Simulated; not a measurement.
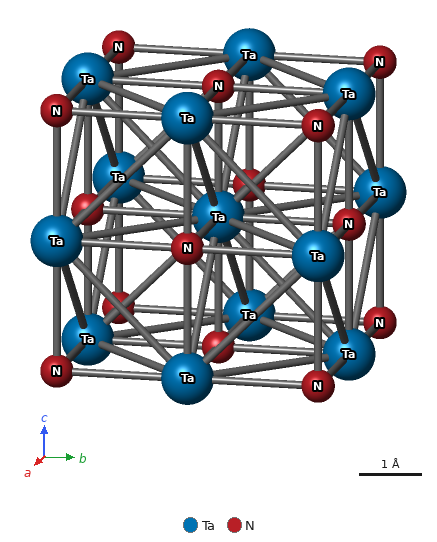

Fig. 1: The input geometry (ball-and-stick view of the cell 4 times as large as that of the calculation, set on its symmetry axes, seen slightly off an axis).

Run report: TaN, band-structure calculation

The run: band-structure calculation of TaN (2 atoms in the cell). Method and program: DFT r2SCAN, scalar-relativistic, plane waves, PAW, no spin polarisation.

The structure derives from an entry of the Crystallography Open Database.

### Output
```
scf.n_extra_bands = 6 over 9 filled bands (N_el = 18.0): the run solves 15 bands
Engine: dft, x86_64-unknown-linux-gnu
Pseudopotentials: kind: paw
Pseudopotential: Ta, paw, valence charge 13, recommended cutoff 500 eV (meta_gga), Ta.paw
Pseudopotential: N, paw, valence charge 5, recommended cutoff 500 eV (meta_gga), N.paw
Functional definition: r2SCAN
  parameter k0 = 0.174
  parameter k1 = 0.065
  parameter a1 = 4.9479
  exchange = r2scan_x(k0 = k0, k1 = k1, a1 = a1)
  correlation = r2scan_c
Crystal: 2 atoms, lattice volume = 21.246 Å³
Basis set: ecut = 500 eV, 537 PW (Γ), exchange–correlation on 96×96×96 points (64 copies of the dense FFT grid, shifted against one another)
Bands: 15, of which v1, the nominal top of the filled ones, is band 9 counted from 1 (8 counted from 0)
Symmetry: 48 space group operations
Space group: Fm-3m (ITA 225), of the structure as read, at distance tolerance 2.8e-5 Å
k-points: 145 of 4096
Non-local potential: Ta, projectors of the file, l = 0: 3, l = 1: 2, l = 2: 2, l = 3: 1
Non-local potential: N, projectors of the file, l = 0: 2, l = 1: 2, l = 2: 1
PAW form: soft (Blöchl's): semilocal exchange-correlation on the pseudo side does not see the compensation charge
PAW frozen core: Ta, regenerated for the run's functional (the file was generated under x = pbe(κ = 0.804, μ = 0.2195149727645171), c = pbe(β = 0.06672455060314922))
PAW frozen core: N, regenerated for the run's functional (the file was generated under x = pbe(κ = 0.804, μ = 0.2195149727645171), c = pbe(β = 0.06672455060314922))
PAW one-centre angular grid: Ta, 590 points (default); XC on 160 Gauss nodes
PAW one-centre angular grid: N, 302 points (default); XC on 160 Gauss nodes
Initial density: superposition of atomic densities (neutral atoms: chi_scale 0, normalization atom), corrected by the library's trained network
Initial wavefunctions: pseudopotential atomic-orbital guess
Functional: x = r2scan, c = r2scan; τ floored in thin density (d = 2e-4 eV/Å³)
SCF iter   1: F=—  HF=-10330.981660 eV  |F-HF|=—  |Δ(HF+E_count)|=         —  Δρ=7.34e-3  dr2=3.69e-3  dr2_τ=1.33e-1  ethr=1.77e-3  ⟨swp⟩=5.9  Hψ=12282  notcnv=0  defer=1
preconditioner: auto → none  [metal: Δε(μ)=0.011 eV  Ē_g=13.915 eV  σ=0.100 eV  W_gap=0.06  n_scr=8 (ndim 8)  ℏωp=25.5 eV  f_vac=0.000  D(μ)=1.11/eV (n_scr^D=14)  sad-step TF]
SCF iter   2: F=—  HF=-10331.053207 eV  |F-HF|=—  |Δ(HF+E_count)|=   7.15e-2  Δρ=6.25e-3  dr2=5.35e-3  dr2_τ=3.06e-4  ethr=2.05e-5  ⟨swp⟩=2.0  Hψ=5180  notcnv=0  defer=185
SCF iter   3: F=—  HF=-10331.053640 eV  |F-HF|=—  |Δ(HF+E_count)|=   4.33e-4  Δρ=3.77e-3  dr2=1.06e-3  dr2_τ=2.88e-4  ethr=2.05e-5  ⟨swp⟩=2.0  Hψ=2677  notcnv=0  defer=185
SCF iter   4: F=—  HF=-10331.054312 eV  |F-HF|=—  |Δ(HF+E_count)|=   6.72e-4  Δρ=2.43e-3  dr2=1.33e-3  dr2_τ=9.49e-5  ethr=5.91e-6  ⟨swp⟩=2.6  Hψ=3158  notcnv=0  defer=185
SCF iter   5: F=—  HF=-10331.054012 eV  |F-HF|=—  |Δ(HF+E_count)|=   3.00e-4  Δρ=2.65e-4  dr2=1.47e-5  dr2_τ=8.32e-7  ethr=5.91e-6  ⟨swp⟩=2.0  Hψ=2635  notcnv=0  defer=185
SCF iter   6: F=—  HF=-10331.054016 eV  |F-HF|=—  |Δ(HF+E_count)|=   4.23e-6  Δρ=1.31e-4  dr2=4.24e-6  dr2_τ=2.13e-7  ethr=8.17e-8  ⟨swp⟩=2.3  Hψ=2671  notcnv=0  defer=185
SCF iter   7: F=—  HF=-10331.054016 eV  |F-HF|=—  |Δ(HF+E_count)|=   3.39e-9  Δρ=5.01e-5  dr2=5.93e-7  dr2_τ=3.07e-8  ethr=2.35e-8  ⟨swp⟩=2.2  Hψ=2621  notcnv=0  defer=185
SCF iter   8: F=-10331.054016 eV  HF=-10331.054016 eV  |F-HF|=2.38e-8  |Δ(HF+E_count)|=   1.27e-8  Δρ=1.51e-5  dr2=5.11e-8  dr2_τ=2.72e-9  ethr=5.56e-10  ⟨swp⟩=10.4  Hψ=13617  notcnv=0
SCF 1 converged in 8 iterations: F = -10331.054016 eV  dr2 = 5.11e-8
  greatest PAW one-centre occupation: 0.998 electrons in one spin orbital (limit 2), on the Ta atom at site 0 (counted from 0), in its partial waves of l = 0
```

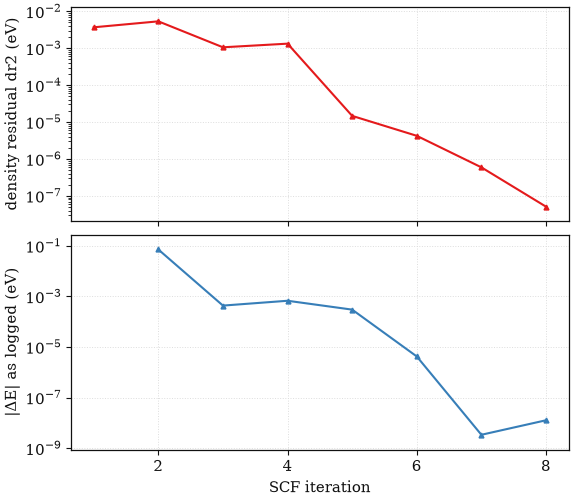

Fig. 2: Convergence of the self-consistent field: density residual dr2 and size of the energy change against the SCF iteration. The residual falls almost steadily, with no more than small rises.

```
NSCF: frozen V_eff on 86 k-points
NSCF: frozen V_eff on 413 k-points
SCF converged after 8 iterations
Free energy (F): -10331.054016 eV
Harris-Foulkes:  -10331.054016 eV  (|F-HF|=2.38e-8)
Internal energy: -10331.048521 eV  (E = F + TS)
E sigma→0 (E₀):  -10331.051268 eV
Entropy (-TS):   -0.005495 eV (-2.748 meV/atom)
Fermi energy:    21.786336 eV
--- Per-component energies (eV) ---
  E_band       = -59.628686
  E_kinetic    = 503.132960
  E_local      = -583.755328  (includes V_loc(G=0)·N_el)
  E_nonlocal   = 59.704887
  E_hartree    = 197.381506
  E_xc         = -265.837120
  E_vxc        = -308.759213  (∫ρ·V_xc dr)
  E_paw        = -8552.299321  (= ΣΔE_a)
  E_vpaw       = -140.672522  (= ΣTr[D̂ρ^β])
  E_aug_tail   = 0.000083  (compensation charges beyond the density's cutoff)
  E_vtau       = 15.959533  (kinetic-family band-sum trace: ∫τ·v_τ [+ j·A + Jᵃ·Aᵃ] dr)
  E_ewald      = -1688.590344
  E_core_change = -0.785845  (= ΣΔE_core)
  E_smearing   = -0.005495  (= −TS)
  E_closure    = 0.000000  (closes the sum)
  Σ components = -10331.054016   (vs F -10331.054016, Δ=0.00e0)
--- Forces (eV/Å), atoms counted from 1 ---
  atom   1  Ta     0.00000000    -0.00000000     0.00000000
  atom   2  N     -0.00000000    -0.00000000     0.00000000
  max |Σ_I F_I| component: 3.73e-29 eV/Å
--- Stress (GPa, compression-positive) ---
       -0.001712      -0.000000       0.000000
        0.000000      -0.001712       0.000000
        0.000000       0.000000      -0.001712
  P = ⅓ Tr σ = -0.0017 GPa (-0.017 kbar)
--- Band table (eV; the first three rows and the last of 145) ---
  k-point 0: bands = ["-49.6929", "-15.2813", "-15.2813", "-15.2813", "1.7972", "17.6391", "17.6391", "17.6391", "19.6337", "19.6337", "19.6337", "21.9698", "21.9698", "23.5550", "31.4818"]
  k-point 1: bands = ["-49.6906", "-15.3176", "-15.2844", "-15.2844", "1.8920", "17.1355", "17.3076", "17.3076", "19.7922", "19.7922", "19.8525", "22.3580", "22.3580", "23.8537", "31.7785"]
  k-point 2: bands = ["-49.6841", "-15.4198", "-15.2934", "-15.2934", "2.1659", "16.0831", "16.6013", "16.6013", "20.1705", "20.1705", "20.1991", "23.3194", "23.3194", "24.6213", "32.5985"]
  k-point 144: bands = ["-49.6125", "-15.8003", "-15.8003", "-15.6001", "3.6695", "13.9485", "14.6021", "14.6021", "21.5839", "21.5839", "25.3695", "26.0159", "26.6349", "32.4605", "34.2585"]
--- Löwdin populations: 2 sites ---
  site symbol       q [e]
     0     Ta     12.1651
     1      N      5.7588
  spilling = 0.004232 (of n_electrons = 18.000000)
--- Bader charges: 2 sites ---
  site symbol  charge [e]  shift [e]
     0     Ta      1.9468     0.0003
     1      N     -1.9468     0.0003
  estimated error of the sums over rays = 4.3e-4 e
```

### File bader_charges.tsv
```
# site	symbol	x_ang	y_ang	z_ang	partial_charge_e	electrons	volume_ang3	relative_density_drop	shared_charge_e	partial_wave_shift_e
# quadrature_error_electrons = 4.3e-4
0	Ta	2.1983	2.1983	2.1983	1.94683	71.05317	10.92	-	1.94683	0.00035
1	N	0.0000	0.0000	0.0000	-1.94683	8.94683	10.33	-	-1.94683	0.00035
```

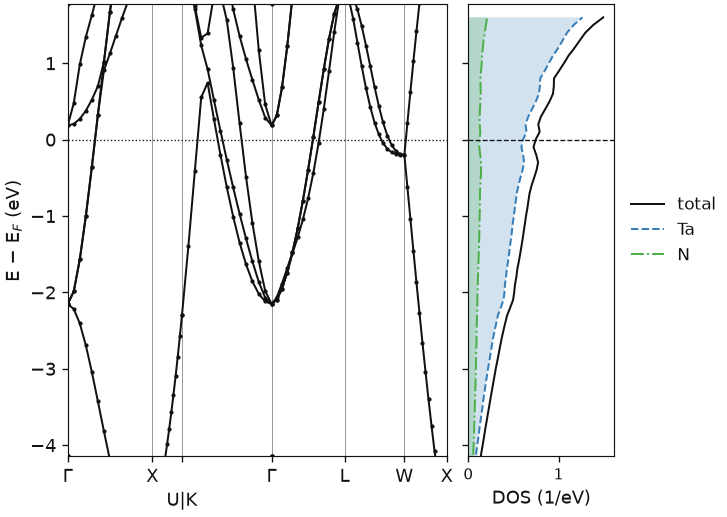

Fig. 3: Band structure along Γ–X–U|K–Γ–L–W–X and density of states (projected on Löwdin-orthogonalised atomic shells), with energies from the Fermi level. Bands cross the Fermi level: a metal at this level of theory.

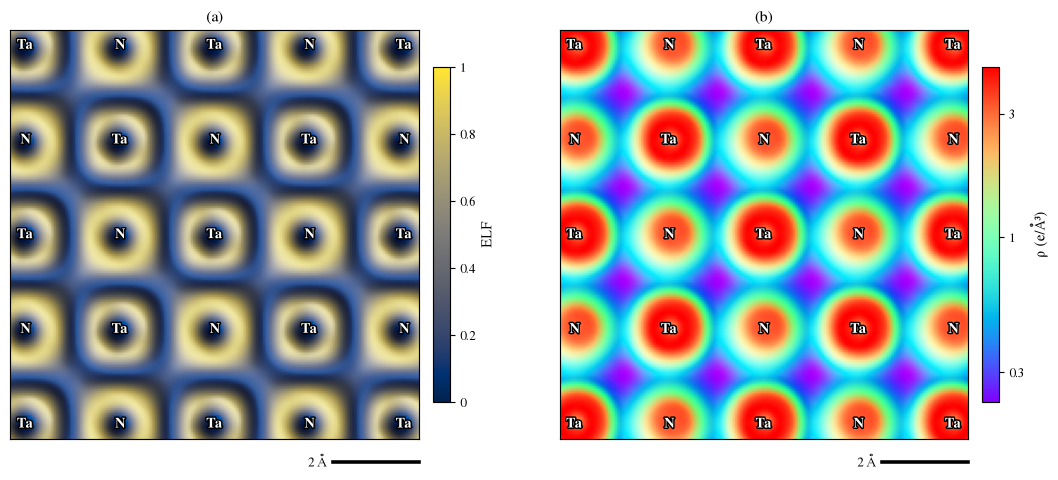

Fig. 4: (a) electron localisation function; (b) valence charge density (pseudo) on the (001) plane of the conventional cell. Atoms in the plane: Ta and N. Ta–N (2.20 Å): the density is about 0.53 e/Å³ at the midpoint; the ELF is about 0.15 at the midpoint; no shared pair; the contact is polar. Ta–Ta (3.11 Å): the density is about 0.23 e/Å³ at the midpoint; the ELF is about 0.20 at the midpoint; no localised pair between them. Away from the nuclei the density in this plane falls to 0.23 e/Å³ at its lowest. The strong features right at Ta lie inside the PAW spheres (semicore, d or f shells) and say nothing about bonding. The plotted fields are those of the smooth pseudo-waves, so they aren't physical inside the PAW spheres.

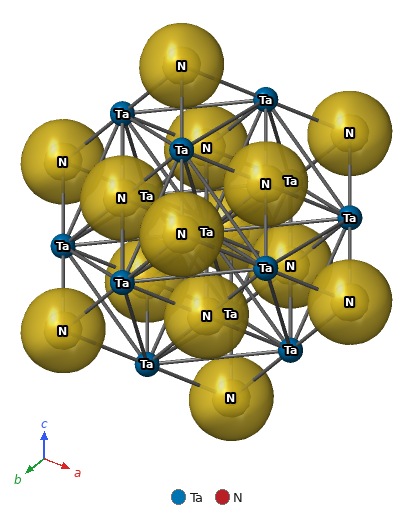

Fig. 5: Isosurface of the electron localisation function at 0.65 (yellow), seen at an oblique angle. Only the valence region is drawn (cores and ρ < 0.01 e/Å³ removed). Sticks mark near contacts. The outline is the cell set on symmetry axes. Values along some short contacts: Ta–N (2.20 Å): the ELF is about 0.15 at the midpoint; a polar contact without a shared pair, in a metal. Ta–Ta (3.11 Å): the ELF is about 0.20 at the midpoint (no shared electron pair).

This output came from the following input.

### Input file
```yaml
crystal:
  lattice:
    - [0.0, 2.1982663155, 2.1982663155]
    - [2.1982663155, 0.0, 2.1982663155]
    - [2.1982663155, 2.1982663155, 0.0]
  atoms:
    - { symbol: Ta, position: [0.5, 0.5, 0.5] }
    - { symbol: "N", position: [0.0, 0.0, 0.0] }
basis:
  ecutwfc: 500
kpoints:
  mp_grid: { grid: [16, 16, 16] }
  band_path:
    path:
      - [[0.0, 0.0, 0.0], [0.5, 0.0, 0.5], [0.625, 0.25, 0.625]]
      - [[0.375, 0.375, 0.75], [0.0, 0.0, 0.0], [0.5, 0.5, 0.5], [0.5, 0.25, 0.75], [0.5, 0.0, 0.5]]
    npoints: 14
hamiltonian:
  xc: r2scan
scf:
  occupations: { method: gaussian, width: 0.1 }
  n_extra_bands: 6
output:
  forces: true
  stress: true
  eigenvalues: true
  populations: true
  dos: { projected: true, de: 0.02, nscf_kmesh: { grid: [24, 24, 24] } }
  bader: true
  write_density: true
  write_potential: true
  elf: true
  volumetric_format: npy
```

Launch command:
```bash
dft run input.yaml --threads 1 --pin off --max-ram 2560MiB --backend cpu --events-out ev --progress --plain --runs-dir out
```

### Key numbers

- outcome: converged
- space group (tolerance 0.01 Å): Fm-3m (225)
- electrons treated: 18
- free energy: −10331.0540 eV
- Fermi energy: 21.786 eV
- gap on the k-point mesh: none (metallic)
- pressure: 0.00 GPa
- largest force (length of the vector): under 0.001 eV/Å
- hardware: 1 thread of Intel Xeon @ 2.50GHz (Skylake/Cascade Lake), 189 GiB of memory available, shared host
- wall time: 82 s
- peak memory: 0.42 GiB

Spin–orbit coupling is left out, which matters for Ta.
